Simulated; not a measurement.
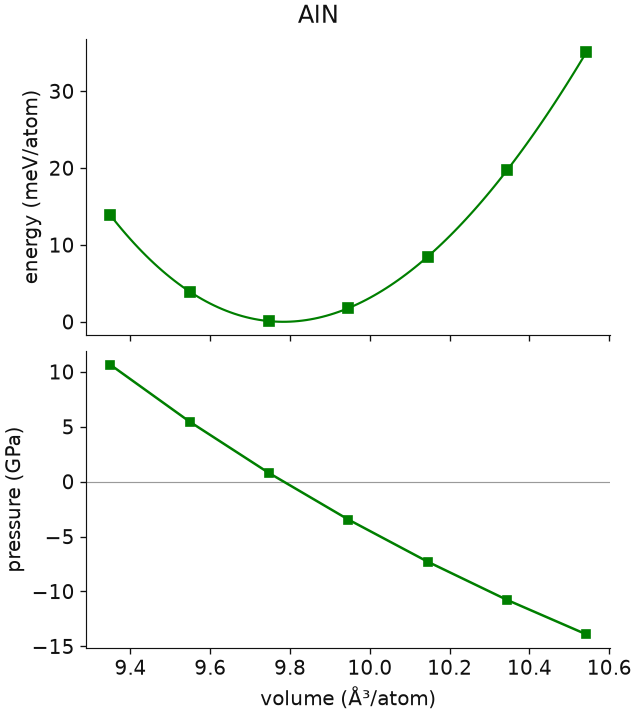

The plot gives the computed energy and pressure against volume for AlN, space group P6_3/mmc (No. 194).

Structure:
```
CELL_PARAMETERS angstrom
3.31212 0.00000 0.00000
-1.65606 2.86838 0.00000
0.00000 0.00000 4.18756
ATOMIC_POSITIONS crystal
Al 0.66667 0.33333 0.25000
Al 0.33333 0.66667 0.75000
N 0.66667 0.33333 0.75000
N 0.33333 0.66667 0.25000
```

How it was computed, with an electronic-structure code: plane-wave DFT, no spin polarisation; energies at scaled volumes of the given cell, shape and fractions fixed, counted from the fit's minimum, third-order Birch-Murnaghan fit. Level: PBEsol.

- k mesh: 9×9×7
- occupations: Fermi–Dirac
- smearing width: 0.05 eV
- potentials: built-in PAW
- wave cutoff: 420 eV
- density cutoff: 1680 eV

The numbers behind the figure:

```json
{"volume (Å³/atom)": "9.35", "energy (meV/atom)": "13.87", "pressure (GPa)": "10.66"}
{"volume (Å³/atom)": "9.55", "energy (meV/atom)": "3.94", "pressure (GPa)": "5.47"}
{"volume (Å³/atom)": "9.75", "energy (meV/atom)": "0.08", "pressure (GPa)": "0.79"}
{"volume (Å³/atom)": "9.95", "energy (meV/atom)": "1.79", "pressure (GPa)": "-3.45"}
{"volume (Å³/atom)": "10.14", "energy (meV/atom)": "8.48", "pressure (GPa)": "-7.29"}
{"volume (Å³/atom)": "10.34", "energy (meV/atom)": "19.74", "pressure (GPa)": "-10.77"}
{"volume (Å³/atom)": "10.54", "energy (meV/atom)": "35.10", "pressure (GPa)": "-13.91"}
```

Limits of the calculation: the atomic fractions, and in a volume scan the shape, are frozen while scaling, which makes layered, chain and framework solids too stiff.

A run of the PBEsol equation of state behind this (4 atoms in its input) took 7.5 s on one thread of Intel Xeon at 2.3 GHz. The host was shared, so the time is rough. The program was a development build.
